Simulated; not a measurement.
# Ga2O3 (P1): relaxation of cell and atoms with PBEsol+D3(BJ)

Aim: the relaxation of cell and atoms of Ga2O3 with PBEsol+D3(BJ).

All numbers are computed with an electronic-structure code; they aren't measurements. Logs are shortened: lines on timing, memory, paths and dates and some standing lists are left out, and cuts for length are marked.

### Step 1. The structure

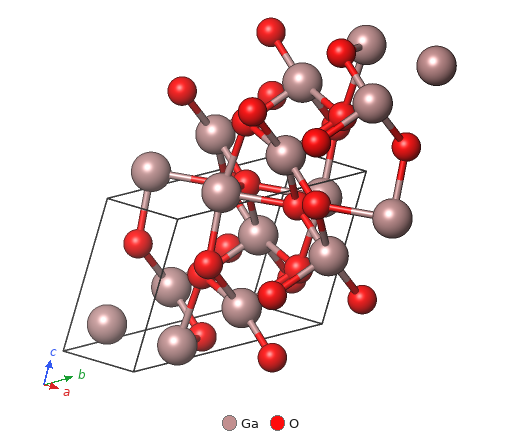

The structure, seen slightly off an axis (gallium pink, oxygen red).

### Step 2. Relaxation of cell and atoms, PBEsol+D3(BJ)

Contents of input.yaml:

```yaml
crystal:
  lattice:
    - [2.31792125, 1.25812645, 4.47426622]
    - [-2.55099343, 1.42869694, 4.54915012]
    - [0.0311823, -3.00436059, 4.61370793]
  atoms:
    - { symbol: Ga, position: [0.35532441, 0.35765176, 0.35486328] }
    - { symbol: Ga, position: [0.14258232, 0.14427422, 0.14809317] }
    - { symbol: Ga, position: [0.64684635, 0.64193288, 0.64522376] }
    - { symbol: Ga, position: [0.85928943, 0.85230765, 0.85449679] }
    - { symbol: O, position: [0.55159001, 0.94817659, 0.25058366] }
    - { symbol: O, position: [0.2498911, 0.55249629, 0.94857095] }
    - { symbol: O, position: [0.94469321, 0.25448621, 0.54970061] }
    - { symbol: O, position: [0.44761172, 0.05485042, 0.74694518] }
    - { symbol: O, position: [0.74921867, 0.44349733, 0.05594139] }
    - { symbol: O, position: [0.05295279, 0.75032667, 0.44558121] }
hamiltonian:
  xc: pbesol
  pseudopotentials: { kind: paw }
  dispersion: d3bj
kpoints:
  mp_grid: { grid: [7, 7, 6] }
scf:
  occupations: { method: fermi_dirac, width: 0.05 }
output:
  forces: true
  stress: true
  eigenvalues: true
  write_density: true
  write_potential: true
  elf: true
  volumetric_format: npy
relax:
  f_tol: 0.01
  max_steps: 40
  cell: { stress_tol: 0.05 }
```

Potentials or basis: built-in PAW.

Command:

```sh
$ dft run input.yaml --threads 4 --pin off --max-ram 11264MiB --backend cpu --events-out ev --progress --plain --runs-dir out
```

The log of the run:

```text
Warning: RAYON_NUM_THREADS=4 ignored (pool sized by the plan → 4); use --threads N
Engine: dft, x86_64-unknown-linux-gnu
Pseudopotentials: kind: paw
Pseudopotential: Ga, paw, valence charge 13, recommended cutoff 420 eV (normal), Ga.paw
Pseudopotential: O, paw, valence charge 6, recommended cutoff 420 eV (normal), O.paw
Functional definition: PBEsol
  exchange = pbesol_x
  correlation = pbesol_c
Crystal: 10 atoms, lattice volume = 96.036 Å³
Basis set: ecut = 420 eV, 1867 PW (Γ), exchange–correlation on 72×80×80 points (8 copies of the dense FFT grid, shifted against one another)
Bands: 54, of which v1, the nominal top of the filled ones, is band 44 counted from 1 (43 counted from 0)
Symmetry: 1 space group operations
Space group: P1 (ITA 1), of the structure as read, at distance tolerance 4.6e-5 Å
k-points: 148 of 294 (time reversal used)
Non-local potential: Ga, projectors of the file, l = 0: 2, l = 1: 2, l = 2: 3, l = 3: 1
Non-local potential: O, projectors of the file, l = 0: 2, l = 1: 2, l = 2: 1
PAW form: soft (Blöchl's): semilocal exchange-correlation on the pseudo side does not see the compensation charge
PAW frozen core: Ga, regenerated for the run's functional, and the local potential with it (the file was generated under x = pbe(κ = 0.804, μ = 0.2195149727645171), c = pbe(β = 0.06672455060314922))
PAW frozen core: O, regenerated for the run's functional, and the local potential with it (the file was generated under x = pbe(κ = 0.804, μ = 0.2195149727645171), c = pbe(β = 0.06672455060314922))
PAW one-centre angular grid: Ga, 590 points (default); XC on 64 Gauss nodes
PAW one-centre angular grid: O, 110 points (default); XC on 64 Gauss nodes
Initial density: superposition of atomic densities (neutral atoms: chi_scale 0, normalization atom), corrected by the library's trained network
Initial wavefunctions: pseudopotential atomic-orbital guess
Functional: x = pbesol(κ = 0.804, μ = 0.12345679012345678), c = pbesol(β = 0.046)
SCF iter   1: F=—  HF=-18343.245293 eV  |F-HF|=—  |Δ(HF+E_count)|=         —  Δρ=1.74e-2  dr2=2.19e-1  ethr=1.77e-3  ⟨swp⟩=6.0  Hψ=29367  notcnv=0  defer=68
[... 120 lines left out ...]
  E_disp       = -1.852654  (pairwise vdW)
  E_core_change = 3.663639  (= ΣΔE_core)
  E_smearing   = -0.000000  (= −TS)
  E_closure    = 0.000000  (closes the sum)
  Σ components = -18343.595243   (vs F -18343.595243, Δ=0.00e0)
--- Forces (eV/Å), atoms counted from 1 ---
  atom   1  Ga    -0.00005875     0.00003659     0.00013122
  atom   2  Ga     0.00005902     0.00007170    -0.00002013
  atom   3  Ga     0.00006447    -0.00005336    -0.00002987
  atom   4  Ga    -0.00004430    -0.00006511     0.00010870
  atom   5  O      0.00004450    -0.00000037    -0.00006183
  atom   6  O     -0.00000517     0.00000969    -0.00003791
  atom   7  O     -0.00002401    -0.00002121    -0.00000654
  atom   8  O     -0.00005654    -0.00000623     0.00000103
  atom   9  O      0.00000530     0.00000815    -0.00002457
  atom  10  O      0.00001556     0.00002010    -0.00005891
  max |Σ_I F_I| component: 1.19e-6 eV/Å
--- Stress (GPa, compression-positive) ---
        0.002079       0.003062       0.001438
        0.003062       0.000606       0.002373
        0.001438       0.002373       0.000081
  P = ⅓ Tr σ = 0.0009 GPa (0.009 kbar)
--- Band table (eV; the first three rows and the last of 148) ---
  k-point 0: bands = ["-9.8233", "-7.7503", "-7.7503", "-7.7111", "-7.6957", "-7.6957", "-3.4666", "-3.4666", "-3.3701", "-3.3701", "-3.2945", "-3.2688", "-3.2174", "-3.2174", "-3.1772", "-3.1772", "-3.1186", "-3.1186", "-3.0418", "-3.0383", "-3.0383", "-3.0331", "-2.7878", "-2.7877", "-2.1558", "-2.1558", "1.8957", "2.5504", "3.8205", "3.8206", "4.8524", "5.2022", "5.5170", "5.5170", "5.8107", "8.1907", "8.1909", "8.6661", "8.6661", "8.8751", "8.8884", "8.8886", "8.9460", "8.9461", "12.0562", "15.9278", "15.9603", "18.0955", "19.3652", "19.3656", "19.5741", "20.0600", "20.2900", "20.2903"]
  k-point 1: bands = ["-9.6941", "-7.8845", "-7.7625", "-7.7568", "-7.7072", "-7.6788", "-3.4517", "-3.4481", "-3.3687", "-3.3619", "-3.2951", "-3.2678", "-3.2105", "-3.2075", "-3.1909", "-3.1847", "-3.1306", "-3.1235", "-3.0544", "-3.0393", "-3.0362", "-2.9781", "-2.8235", "-2.7839", "-2.2782", "-2.1958", "2.0609", "2.5157", "3.4423", "4.3368", "4.5143", "5.3284", "5.8087", "6.1617", "6.4317", "7.4217", "8.0603", "8.1615", "8.4348", "8.6438", "8.6788", "8.7624", "9.0160", "9.1357", "12.9035", "15.8270", "16.3433", "17.7300", "18.4943", "19.0459", "20.0673", "20.1180", "20.7941", "20.9041"]
  k-point 2: bands = ["-9.3317", "-8.2804", "-7.7966", "-7.7838", "-7.7165", "-7.6943", "-3.4247", "-3.4013", "-3.3501", "-3.3452", "-3.2941", "-3.2758", "-3.2292", "-3.2249", "-3.1863", "-3.1843", "-3.1418", "-3.1278", "-3.0809", "-3.0428", "-3.0333", "-2.9300", "-2.8091", "-2.7583", "-2.4980", "-2.3343", "2.3613", "2.8666", "2.9231", "4.4167", "5.1013", "5.8261", "5.9386", "6.6149", "6.9985", "7.1528", "7.4892", "7.5244", "8.1997", "8.2484", "8.4671", "8.5532", "9.0120", "9.1546", "14.3903", "15.6973", "16.3594", "16.9652", "18.3696", "18.6561", "19.9493", "20.5040", "20.7604", "21.1992"]
  k-point 147: bands = ["-8.8860", "-8.6541", "-7.8828", "-7.8154", "-7.7835", "-7.6597", "-3.4299", "-3.3809", "-3.3546", "-3.3041", "-3.2911", "-3.2791", "-3.2701", "-3.2547", "-3.1894", "-3.1664", "-3.1453", "-3.1342", "-3.0669", "-3.0348", "-3.0266", "-3.0194", "-2.8697", "-2.7768", "-2.5105", "-2.3145", "2.5679", "2.9304", "3.6571", "4.1438", "5.3156", "5.3900", "6.1103", "6.5596", "7.0380", "7.2164", "7.2889", "7.6501", "8.0313", "8.1643", "8.2901", "8.6261", "8.8255", "9.0027", "15.5597", "15.6813", "16.2197", "16.4374", "18.2504", "19.1586", "19.3382", "20.2384", "20.8323", "20.9046"]
--- Relaxed structure (6 steps of the walk, 6 accepted, 3 SCFs on fresh bases) ---
  F+E_penalty+E_count = -18343.59524331 eV   max|allowed force component| = 1.311e-4 eV/Å   (the final SCF, on the basis selected at the relaxed cell)
  cell:  # Å, volume = 95.7187 Å³
    - [2.4896318416956755, 1.4372039771050422, 4.4574093042592775]
    - [-2.48999655353675, 1.4372758528329854, 4.4572805240443785]
    - [-0.00011823807484319382, -2.8752552195637797, 4.4571882496228525]
  atoms:
    - { symbol: Ga, position: [0.35576620658908426, 0.3557610623084087, 0.35576969248207646] }
    - { symbol: Ga, position: [0.14423055190869916, 0.14423510147976518, 0.14423433507702657] }
    - { symbol: Ga, position: [0.6442329862855417, 0.6442383159126107, 0.6442292240664363] }
    - { symbol: Ga, position: [0.8557684117863166, 0.8557642595455519, 0.8557649327147628] }
    - { symbol: O, position: [0.55277918869685, 0.9472249228086418, 0.2499985235464653] }
    - { symbol: O, position: [0.2499997750078703, 0.5527775388264762, 0.9472227779486203] }
    - { symbol: O, position: [0.9472209739809065, 0.25000118452023, 0.5527777336164891] }
    - { symbol: O, position: [0.44722197250293844, 0.05277594094864568, 0.7500010081199951] }
    - { symbol: O, position: [0.7499997467527317, 0.447223313486769, 0.052778438717348664] }
    - { symbol: O, position: [0.05278019648905974, 0.7499983801629002, 0.4472233337107788] }
```

Run time: 8.9 min. Hardware: 4 threads of AMD EPYC, shared host; peak memory 0.94 GiB.

What came out:

- Free energy: -18343.5952 eV
- Relaxed volume: 9.57 Å³/atom
- Relaxed cell: a = 5.304 Å, b = 5.304 Å, c = 5.304 Å, α = 55.99°, β = 55.99°, γ = 55.99°
- Space group after relaxing (to 0.05 Å): R-3c (No. 167)
- Energy gained by relaxing: 41.5 meV/atom
- Ionic steps: 9
- Pressure after relaxing: 0.0 GPa
- Band gap on the k mesh: 2.85 eV, indirect (least direct gap 3.11 eV)

Step by step:
```
step  energy change (eV)  largest force (eV/Å)  volume (Å³)
   1              0.0000                0.9526        96.04
   2             -0.3128                0.6080        95.99
   3             -0.3994                0.0129        95.70
   4             -0.4001                0.0023        95.64
   5             -0.4140                0.0051        95.64
   6             -0.4146                0.0015        95.72
   7             -0.4150                0.0017        95.72
   8             -0.4150                0.0001        95.72
   9             -0.4150                0.0001        95.72
```

Final structure:
```
Ga O
1.0
     2.48963    1.43720    4.45741
    -2.49000    1.43728    4.45728
    -0.00012   -2.87526    4.45719
Ga O
4 6
Cartesian
  -0.0002 -0.0003 4.7573
  -0.0001 -0.0001 1.9287
  -0.0003 -0.0005 8.6146
  -0.0004 -0.0007 11.4432
  -0.9824 1.4371 7.8003
  -0.7541 -1.5697 7.8002
  1.7357 0.1313 7.8003
  0.9819 -1.4378 5.5716
  0.7536 1.5689 5.5717
  -1.7361 -0.1321 5.5716
```

Levels at points of the mesh, in eV from the valence-band top:
```csv
k point,band 42,band 43,band 44,band 45,band 46,band 47
"(0.00, 0.00, 0.00)",-0.32,-0.26,-0.26,2.85,6.72,6.75
"(0.00, 0.00, -0.50)",-1.01,-0.15,-0.15,6.45,6.45,6.74
```

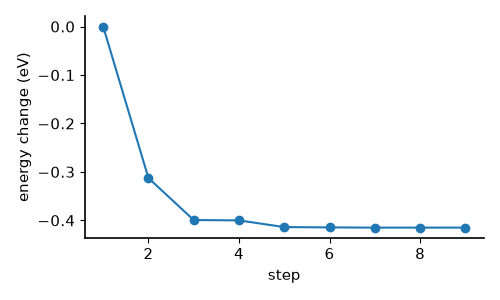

Energy along the run.

The maps below are laid out on the conventional cell.

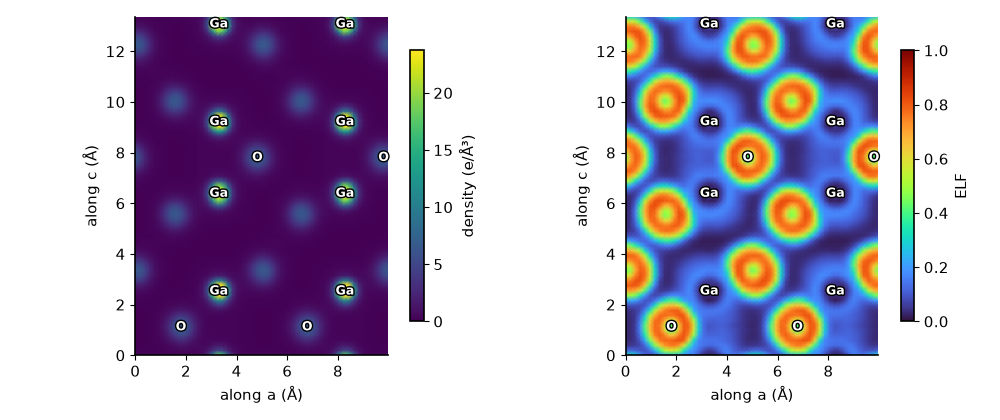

Density (left) and ELF (right) in the ac plane at y = 0.333 (fractional), which holds Ga and O. Only atoms in the plane are labelled; the density scale stops at 23.72 e/Å³. Both are smooth PAW fields of the valence electrons: close to the nuclei they are not physical.

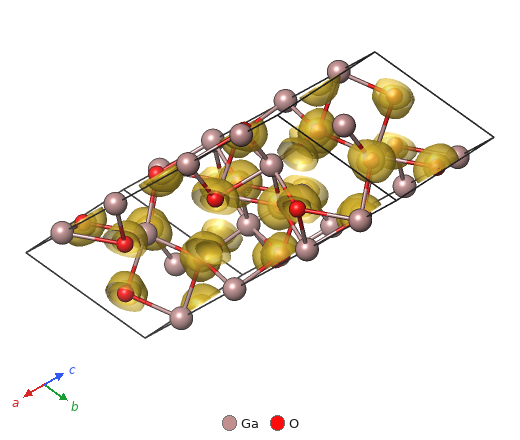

Surface of ELF = 0.77, just under the lower of the main maxima, in one cell; it is cut at the cell's faces.

Maxima of ELF: 0.83 in the shell around O, 0.6 Å from O; 0.83 beside O, off the lines to its neighbours, 0.6 Å from O.

Caveat: odd divisions of the mesh miss points on the zone boundary, where band edges often lie, so the gap on the mesh can be too wide; the plane-wave basis is chosen anew once the cell has moved, so the energies of steps on either side of that aren't comparable; the pressure holds a Pulay correction of +0.9 GPa for the finite cutoff; the PAW data sets come from PBE, with cores solved anew for the run's functional, which leaves a small shift of forces and pressure. A k mesh can miss the band edges.
